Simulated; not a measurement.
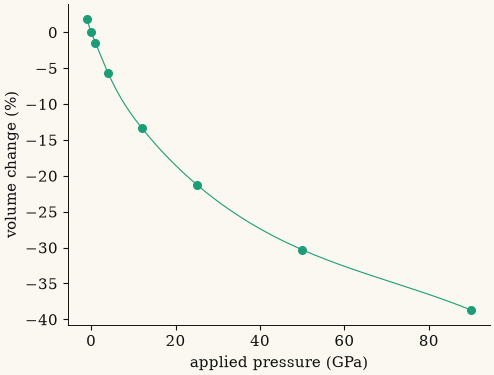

The plot gives the computed volume change against applied pressure.

Calculation: volume, enthalpy and cell of a crystal along a series of hydrostatic pressures at zero temperature, keeping its symmetry; changes are against the given cell; the k mesh follows the cell and the gap; plane waves with PAW datasets, Γ-centred k mesh; energies extrapolated to zero smearing. Level: PBE, no spin polarisation.

Question: For which of these solids was it computed?
A. CdTe, F-43m (No. 216), 36.3 Å³/atom
B. Ge, Fd-3m (No. 227), 23.9 Å³/atom
C. Rh, P6_3/mmc (No. 194), 14.1 Å³/atom

Answer: B, Ge: volume change from −38.70 % to 1.88 %. The others give: CdTe, volume change from −34.27 % to 7.01 %; Rh, volume change from −14.51 % to 1.21 %.

For CdTe, limits of the calculation: a crossing between the sampled k points may be missed.

For Ge, limits of the calculation: a crossing between the sampled k points may be missed; the gap is small or closes, and spin-orbit coupling could change it; far from the equilibrium volume.

Time and hardware: 22 timed runs behind this (inputs of 2 to 4 atoms) took 7.6 to 85 s of wall time each (median 29 s), on one thread of various Arm Neoverse and Intel Xeon processors. The hosts were shared with other jobs. The program was a development build.
